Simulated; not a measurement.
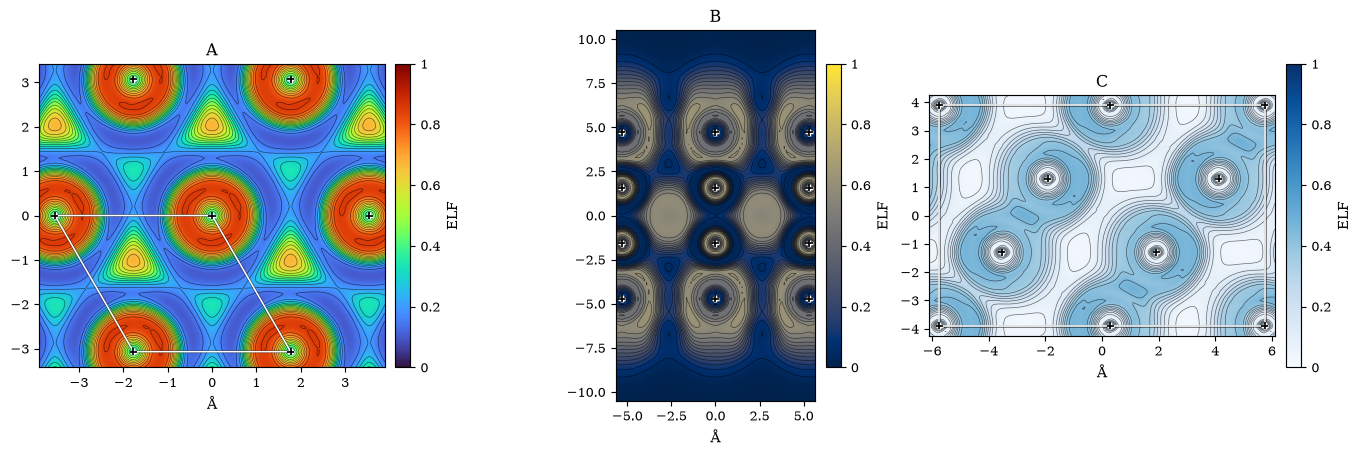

The ELF of 3 systems, each on a plane through atoms (crosses mark nuclei in the plane).

Method: DFT LDA, scalar-relativistic, plane waves, PAW.

System 1: Y, the (001) plane of the conventional cell. Space group P6₃/mmc.

```
Y
1.0
    -3.54294    0.00000    0.00000
     1.77147    0.00000   -3.06827
     0.00000   -5.50614    0.00000
Y
2
Direct
  0.33333 0.66667 0.25000
  0.66667 0.33333 0.75000
```

System 2: Bi, the (110) plane of the conventional cell. Space group R-3m.

System 3: Na3Bi (slab), the (100) plane of the calculation cell, a cut from vacuum to vacuum. 

```
CELL_PARAMETERS angstrom
5.30612 0.00000 0.00000
-2.65306 4.59524 0.00000
0.00000 0.00000 27.58333
ATOMIC_POSITIONS crystal
Na 0.66667 0.33333 0.27190
Na 0.00000 0.00000 0.32897
Bi 0.33333 0.66667 0.32897
Na 0.66667 0.33333 0.38603
Na 0.33333 0.66667 0.44294
Na 0.00000 0.00000 0.50000
Bi 0.66667 0.33333 0.50000
Na 0.33333 0.66667 0.55706
Na 0.66667 0.33333 0.61397
Na 0.00000 0.00000 0.67103
Bi 0.33333 0.66667 0.67103
Na 0.66667 0.33333 0.72810
```

Which map belongs to which system?

Answer. Panel A is system 1, Y: the plane holds Y. Y–Y (3.54 Å): the ELF is about 0.20 at the midpoint; no localised pair shows between them. Panel B is system 3, Na3Bi: the plane holds Bi and Na. Na–Bi (3.14 Å): the ELF reaches about 0.55 near the midpoint. Panel C is system 2, Bi: the plane holds Bi. Bi–Bi (3.06 Å): the ELF is about 0.50 at the midpoint.

Wall times: LDA single point (2 runs, 2 to 12 atoms), 12 s to 1.8 min each; LDA cell relaxation (2 atoms), 87 s. They ran on one thread of Arm Neoverse V1. Launch command: `dft run input.yaml --threads 1 --pin off --max-ram 2560MiB --backend cpu --events-out ev --progress --plain --runs-dir out`. This isn't a like-for-like benchmark. The hosts were shared, and the program was a development build.
